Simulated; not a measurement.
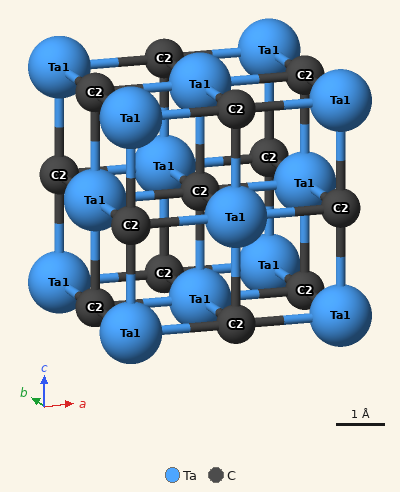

Fig. 1: The structure as given in the input (ball-and-stick view of the cell 4 times as large as that of the calculation, set on its symmetry axes, seen slightly off an axis; atoms are numbered from 1 in the order of the input).

# TaC: a failed or faulty run and its cure

System: TaC (Fm-3m, 2 atoms in the cell).
Method of run A: DFT, PBE, plane waves, PAW.

The structure derives from an entry of the Crystallography Open Database. Text and figures count atoms from 1; the logs count them from 0 in places.

Input file, run A:
```yaml
crystal:
  lattice:
    - [0.0, 2.33814957, 2.33814957]
    - [2.33814957, 0.0, 2.33814957]
    - [2.33814957, 2.33814957, 0.0]
  atoms:
    - { symbol: Ta, position: [0.0, 0.0, 0.0] }
    - { symbol: C, position: [0.5, 0.5, 0.5] }
basis:
  ecutwfc: 420
kpoints:
  mp_grid: { grid: [16, 16, 16] }
hamiltonian:
  xc: pbe
scf:
  occupations: { method: gaussian, width: 0.1 }
  max_iter: 75
output:
  forces: true
  eigenvalues: true
  stress: true
magnetization:
  spin_polarized: many
```

Command:
```bash
dft run input.yaml --threads 1 --pin off --max-ram 1331MiB --backend cpu --events-out ev --progress --plain --runs-dir out
```

Hardware: 1 CPU thread, shared host.

Output (run A):
```
Error: YAML parse error: error: line 23 column 19: invalid boolean (strict mode expects true/false)
  --> <input>:23:19
   |
21 |   stress: true
22 | magnetization:
23 |   spin_polarized: many
   |                   ^ invalid boolean (strict mode expects true/false)
```

> Diagnose this run and give a change of the input that cures it.

The input was spoiled on purpose: a value of the wrong type (`magnetization.spin_polarized`). The program refused the input: “YAML parse error: error: line 23 column 19: invalid boolean (strict mode expects true/false) --> <input>:23:19 | 21 | stress: true 22 | magnetization: 23 | spin_polarized: many | ^ invalid boolean (strict mode expects true/false)”

A run of the same system that converges differs from this input as follows (lines with − go, lines with + come):
```diff
-  max_iter: 75
-magnetization:
-  spin_polarized: many
```

Output, shortened to warnings, some set-up lines, iterations and results (run B):
```
Basis set: ecut = 420 eV, 531 PW (Γ), exchange–correlation on 48×48×48 points (8 copies of the dense FFT grid, shifted against one another)
Symmetry: 48 space group operations
k-points: 145 of 4096
Initial density: superposition of atomic densities (neutral atoms: chi_scale 0, normalization atom), corrected by the library's trained network
[...]
SCF iter   1: F=—  HF=-10184.034994 eV  |F-HF|=—  |Δ(HF+E_count)|=         —  Δρ=3.82e-3  dr2=5.31e-3  ethr=1.77e-3  ⟨swp⟩=5.6  Hψ=9552  notcnv=0
SCF iter   2: F=—  HF=-10184.034289 eV  |F-HF|=—  |Δ(HF+E_count)|=   7.05e-4  Δρ=2.78e-3  dr2=2.83e-3  ethr=3.12e-5  ⟨swp⟩=1.5  Hψ=3257  notcnv=0
SCF iter   3: F=—  HF=-10184.033748 eV  |F-HF|=—  |Δ(HF+E_count)|=   5.41e-4  Δρ=4.92e-4  dr2=7.58e-5  ethr=1.67e-5  ⟨swp⟩=2.1  Hψ=2228  notcnv=0
SCF iter   4: F=—  HF=-10184.033722 eV  |F-HF|=—  |Δ(HF+E_count)|=   2.59e-5  Δρ=1.15e-4  dr2=7.26e-7  ethr=4.46e-7  ⟨swp⟩=2.5  Hψ=2753  notcnv=0
SCF iter   5: F=-10184.033723 eV  HF=-10184.033723 eV  |F-HF|=1.75e-8  |Δ(HF+E_count)|=   5.61e-7  Δρ=2.46e-5  dr2=5.63e-8  ethr=4.27e-9  ⟨swp⟩=2.4  Hψ=2857  notcnv=0
SCF iter   6: F=-10184.033723 eV  HF=-10184.033723 eV  |F-HF|=1.83e-9  |Δ(HF+E_count)|=   3.53e-8  Δρ=5.24e-6  dr2=3.35e-9  ethr=3.31e-10  ⟨swp⟩=3.4  Hψ=7292  notcnv=0
SCF 1 converged in 6 iterations: F = -10184.033723 eV  dr2 = 3.35e-9
SCF converged after 6 iterations
Free energy (F): -10184.033723 eV
Harris-Foulkes:  -10184.033723 eV  (|F-HF|=1.83e-9)
Internal energy: -10184.031744 eV  (E = F + TS)
E sigma→0 (E₀):  -10184.032733 eV
Entropy (-TS):   -0.001979 eV (-0.990 meV/atom)
Fermi energy:    17.034886 eV
--- Per-component energies (eV) ---
  E_band       = -112.658685
  E_kinetic    = 447.016376
  E_local      = -641.462242  (includes V_loc(G=0)·N_el)
  E_nonlocal   = 39.018545
  E_hartree    = 211.271279
  E_xc         = -264.871087
  E_vxc        = -261.476395  (∫ρ·V_xc dr)
  E_paw        = -8494.590972  (= ΣΔE_a)
  E_vpaw       = -118.297384  (= ΣTr[D̂ρ^β])
  E_aug_tail   = 0.000166  (compensation charges beyond the density's cutoff)
  E_ewald      = -1480.413810
  E_smearing   = -0.001979  (= −TS)
  E_closure    = 0.000000  (closes the sum)
  Σ components = -10184.033723   (vs F -10184.033723, Δ=0.00e0)
--- Forces (eV/Å), atoms counted from 1 ---
  atom   1  Ta    -0.00000000     0.00000000     0.00000000
  atom   2  C      0.00000000    -0.00000000    -0.00000000
  max |Σ_I F_I| component: 3.68e-30 eV/Å
--- Stress (GPa, compression-positive) ---
      -32.324991       0.000000      -0.000000
        0.000000     -32.324991       0.000000
        0.000000      -0.000000     -32.324991
  P = ⅓ Tr σ = -32.3250 GPa (-323.250 kbar)
```

The two runs side by side:

| quantity | run A | run B |
| --- | --- | --- |
| outcome | refused | converged |
| free energy per atom (eV) | – | −5092.0169 |
| gap on the mesh (eV) | – | 0.00 |
| pressure (GPa) | – | −32.32 |
| volume per atom (Å³) | – | 12.78 |
| largest force (eV/Å) | – | 0.000 |
| SCF iterations | – | 6 |
| irreducible k-points | – | 145 |
| plane waves at Γ | – | 531 |

Notes on run B: Spin–orbit coupling is left out, which matters for Ta. The cell is under a tension of 32 GPa at this level, so it is not at its equilibrium volume.
